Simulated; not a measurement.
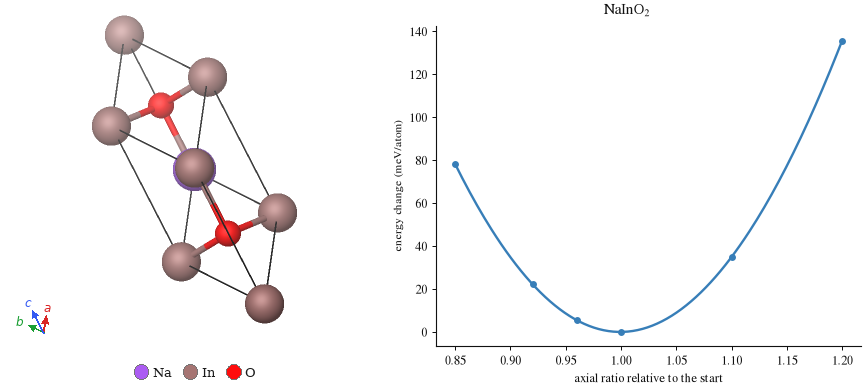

The picture above shows the energy change against relative axial ratio for NaInO₂, space group R-3m (No. 166). The cell is drawn beside the plot.

The given structure:
```xyz
4
Lattice="1.6229 0.9370 5.4261 -1.6229 0.9370 5.4261 0.0000 -1.8739 5.4261" Properties=species:S:1:pos:R:3 pbc="T T T"
Na    0.0000    0.0000    8.1392
In    0.0000    0.0000    0.0000
O     0.0000    0.0000   12.0207
O     0.0000    0.0000    4.2577
```

Method: deformation of a crystal at fixed volume, lengths along the axis scaled against those across it, fractional coordinates fixed, by plane-wave density functional theory with PAW datasets, free energies less that of the undisturbed cell, pressure positive in compression; scalar-relativistic. Level: PBE, no spin polarisation.

- wave cutoff: 420 eV
- k mesh: 12×12×12
- occupations: Gaussian
- smearing width: 0.05 eV
- k shift: (0, 0, 0) (mesh steps)
- start: as given
- path: axial
- axis direction: (0, 0, 1) (Cartesian unit vector)

From this curve and the settings, what does the calculation give for the pressure and gap on the k mesh at the same points?

The pressure rises from 1.602 GPa at relative axial ratio 0.85 to 7.809 GPa at 1.20. The gap on the k mesh stays open and runs from 1.574 eV at relative axial ratio 0.85 to 1.666 eV at 1.20, with its largest value, 2.120 eV, at 1.00.

| axial ratio relative to the start | pressure (GPa) | gap on the k mesh (eV) |
| --- | --- | --- |
| 0.85 | 1.602 | 1.574 |
| 0.92 | 3.302 | 1.949 |
| 0.96 | 4.162 | 2.115 |
| 1.00 | 4.941 | 2.120 |
| 1.10 | 6.559 | 1.992 |
| 1.20 | 7.809 | 1.666 |

Limits of the calculation: reference crystal is not relaxed; the atomic fractions, and in a volume scan the shape, are frozen while scaling, which makes layered, chain and framework solids too stiff.

Timing: 6 of the runs behind this (PBE single point; inputs of 4 atoms) took 14 to 16 s of wall time each (median 15 s), on one thread (processor not recorded). The program was a development build.
